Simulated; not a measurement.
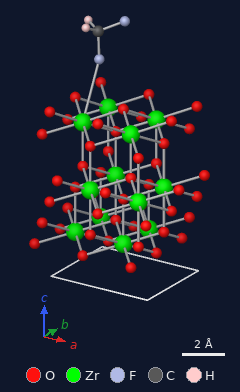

This is the input geometry for a constrained relaxation of a slab of composition Zr12H2CO24F2 (cut from the Fm-3m phase). A ball-and-stick model of the cell of the calculation, outlined in the plane, without the vacuum (origin shifted), seen slightly off an axis.

Case: 1 CH2F2 a cell, donor, over a bridge O-O site. The slab is the (1 1 1) face of ZrO2 with CH2F2 on it. 16 atoms are held fixed.

The calculation used an electronic-structure code, DFT PBE+D3(BJ), scalar-relativistic, plane waves, PAW.

Input
```yaml
crystal:
  lattice:
    - [7.194902516, 0.0, 0.0]
    - [-3.597451258, 6.2309683566, 0.0]
    - [0.0, 0.0, 27.2335666305]
  atoms:
    - { symbol: O, position: [0.5, 0.5, 0.2937551334] }
    - { symbol: O, position: [0.5, 0.0, 0.2937551334] }
    - { symbol: O, position: [0.0, 0.5, 0.2937551334] }
    - { symbol: O, position: [0.0, 0.0, 0.2937551334] }
    - { symbol: Zr, position: [0.3333333333, 0.1666666667, 0.3207191619] }
    - { symbol: Zr, position: [0.3333333333, 0.6666666667, 0.3207191619] }
    - { symbol: Zr, position: [0.8333333333, 0.1666666667, 0.3207191619] }
    - { symbol: Zr, position: [0.8333333333, 0.6666666667, 0.3207191619] }
    - { symbol: O, position: [0.6666666667, 0.3333333333, 0.3476831902] }
    - { symbol: O, position: [0.6666666667, 0.8333333333, 0.3476831902] }
    - { symbol: O, position: [0.1666666667, 0.3333333333, 0.3476831902] }
    - { symbol: O, position: [0.1666666667, 0.8333333333, 0.3476831902] }
    - { symbol: O, position: [0.8333333333, 0.6666666667, 0.4016112469] }
    - { symbol: O, position: [0.8333333333, 0.1666666667, 0.4016112469] }
    - { symbol: O, position: [0.3333333333, 0.6666666667, 0.4016112469] }
    - { symbol: O, position: [0.3333333333, 0.1666666667, 0.4016112469] }
    - { symbol: Zr, position: [0.6666666667, 0.3333333333, 0.4283234853] }
    - { symbol: Zr, position: [0.6666666667, 0.8333333333, 0.4283234853] }
    - { symbol: Zr, position: [0.1666666667, 0.3333333333, 0.4283234853] }
    - { symbol: Zr, position: [0.1666666667, 0.8333333333, 0.4283234853] }
    - { symbol: O, position: [0.0, 0.5, 0.4557359937] }
    - { symbol: O, position: [0.0, 0.0, 0.4557359937] }
    - { symbol: O, position: [0.5, 0.5, 0.4557359937] }
    - { symbol: O, position: [0.5, 0.0, 0.4557359937] }
    - { symbol: O, position: [0.1666666667, 0.8333333333, 0.5077302447] }
    - { symbol: O, position: [0.1666666667, 0.3333333333, 0.5077302447] }
    - { symbol: O, position: [0.6666666667, 0.8333333333, 0.5077302447] }
    - { symbol: O, position: [0.6666666667, 0.3333333333, 0.5077302447] }
    - { symbol: Zr, position: [0.0, 0.5, 0.5348707005] }
    - { symbol: Zr, position: [0.0, 0.0, 0.5348707005] }
    - { symbol: Zr, position: [0.5, 0.5, 0.5348707005] }
    - { symbol: Zr, position: [0.5, 0.0, 0.5348707005] }
    - { symbol: O, position: [0.3333333333, 0.6666666667, 0.5642072904] }
    - { symbol: O, position: [0.3333333333, 0.1666666667, 0.5642072904] }
    - { symbol: O, position: [0.8333333333, 0.6666666667, 0.5642072904] }
    - { symbol: O, position: [0.8333333333, 0.1666666667, 0.5642072904] }
    - { symbol: F, position: [0.0833333333, 0.6666666667, 0.6435211764] }
    - { symbol: C, position: [0.0752198011, 0.6605678488, 0.6942122967] }
    - { symbol: F, position: [0.2731190806, 0.8092662663, 0.7129318425] }
    - { symbol: H, position: [0.0330240099, 0.4977759105, 0.707049396] }
    - { symbol: H, position: [-0.0480295582, 0.699056641, 0.707049396] }
basis:
  ecutwfc: 420
kpoints:
  mp_grid: { grid: [3, 3, 1] }
hamiltonian:
  xc: pbe
  dispersion: d3bj
scf:
  occupations: { method: gaussian, width: 0.05 }
output:
  forces: true
  eigenvalues: true
  write_density: true
  write_potential: true
  elf: true
  volumetric_format: npy
relax:
  adjacent_minimum: "off"
  f_tol: 0.04
  max_steps: 100
  constraints: [{ sites: [0, 1, 2, 3, 4, 5, 6, 7, 8, 9, 10, 11, 12, 13, 14, 15] }]
efield:
  axis: 3
  dipole_correction: true
  ramp_width: 0.04
```

Run as
```bash
dft run input.yaml --threads 4 --pin off --max-ram 10240MiB --backend cpu --events-out ev --progress --plain --runs-dir out
```

Predict the outcome.

Answer. The energy falls by 0.274 eV per cell of the calculation in 30 geometry steps. Largest force component left free by the constraints: 0.83 eV/Å at the start, 0.014 eV/Å at the end. The atom that moves furthest is F39 (2.54 Å within the plane). By element the largest moves are F 2.54 Å, H 2.32 Å, C 1.97 Å, O 0.17 Å, Zr 0.08 Å. The cell stays as it was. Among the contacts that change: Zr29–F37 3.136 → 2.596 Å, Zr29–O35 2.225 → 2.401 Å, Zr29–O36 2.225 → 2.384 Å, Zr30–O34 2.225 → 2.352 Å. Bond angles that change, for instance: H40–C38–H41 109.5° → 115.2°, Zr31–O33–Zr32 107.9° → 112.6°, Zr29–O36–Zr30 107.9° → 103.1°.

History of the run:

| step | E − E(0), meV/atom | largest force component, eV/Å |
| --- | --- | --- |
| 0 | 0.00 | 0.8252 |
| 1 | -1.22 | 0.1666 |
| 2 | -1.42 | 0.0719 |
| 3 | -1.50 | 0.0508 |
| 4 | -1.60 | 0.2276 |
| 5 | -1.67 | 0.2929 |
| 6 | -1.80 | 0.2383 |
| 7 | -2.00 | 0.2992 |
| 8 | -2.18 | 0.4292 |
| 9 | -2.42 | 0.4486 |
| 10 | -2.82 | 0.4340 |
| 11 | -3.41 | 0.3457 |
| 12 | -4.03 | 0.1553 |
| 13 | -4.62 | 0.0807 |
| 14 | -5.12 | 0.0607 |
| 15 | -5.42 | 0.0626 |
| 16 | -5.48 | 0.0870 |
| 17 | -5.57 | 0.0426 |
| 18 | -5.67 | 0.1082 |
| 19 | -5.77 | 0.2469 |
| 21 | -6.00 | 0.0800 |
| 22 | -6.14 | 0.1887 |
| 23 | -6.20 | 0.4207 |
| 24 | -6.36 | 0.2292 |
| 25 | -6.43 | 0.3603 |
| 26 | -6.57 | 0.1891 |
| 27 | -6.64 | 0.1468 |
| 28 | -6.67 | 0.0757 |
| 29 | -6.68 | 0.0210 |
| 30 | -6.69 | 0.0144 |

After the run, drawn alike:

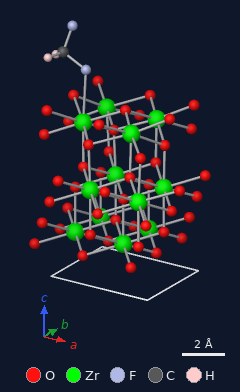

Limits of the set-up: the periodic images lie only 7.2 Å apart, so the values are limited by the cell's size.

Cost: the PBE+D3(BJ) relaxation behind this (41 atoms in its input) took 18 min of wall time on 4 threads of Intel Xeon Platinum 8488C (Sapphire Rapids), with a peak memory of 4.6 GiB. The host was shared, and the program was a development build.
